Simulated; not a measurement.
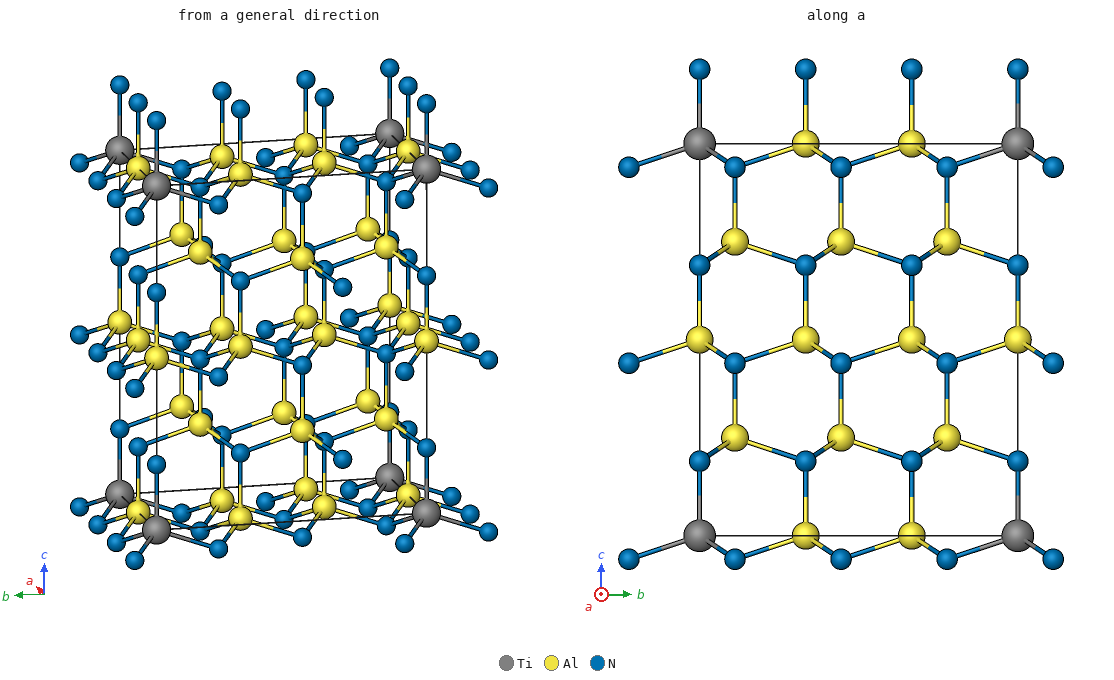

The crystal in a ball-and-stick representation, seen from a general direction and along the a axis. The frame is the cell (the run's own, in a reduced setting); atoms at its boundary are shown with their periodic copies. Some atoms of the next cells are drawn as well.

Lattice parameters: a = 6.226 Å, b = 8.236 Å, c = 9.962 Å, α = 90.00°, β = 90.00°, γ = 100.89°.

The composition is TiAl$_{23}$N$_{24}$.

> Which atoms are bonded to Ti?

Each Ti has four N in a tetrahedral arrangement at about 1.9 Å. Some metal-metal contacts may not be counted.

> How many neighbours does Al have, and of what kind?

Each Al has four N in a tetrahedral arrangement at about 1.9 Å. Some metal-metal contacts may not be counted.

> What extended units do the bonds make?

The bonds build a three-dimensional framework.

The structure was taken from a structure as deposited in the Crystallography Open Database, repeated into a supercell with a point defect put in. Earlier steps of the study may have refined or changed the cell and positions. The program was used for an electronic-structure calculation on it.

At this level of theory the cell isn't at rest (compressed, at 6 GPa and forces up to 2.3 eV/Å), so its distances can differ from those at equilibrium, the more so the softer the solid.

The run behind this (48 atoms in its input) took 85 s (wall time) on 4 threads of Intel Xeon 6975P-C (Granite Rapids), with a peak memory of 2.7 GiB. The command was `dft run input.yaml --threads 4 --pin off --max-ram 8192MiB --backend cpu --events-out ev --progress --plain --runs-dir out`. The host was shared, and the program was a development build.
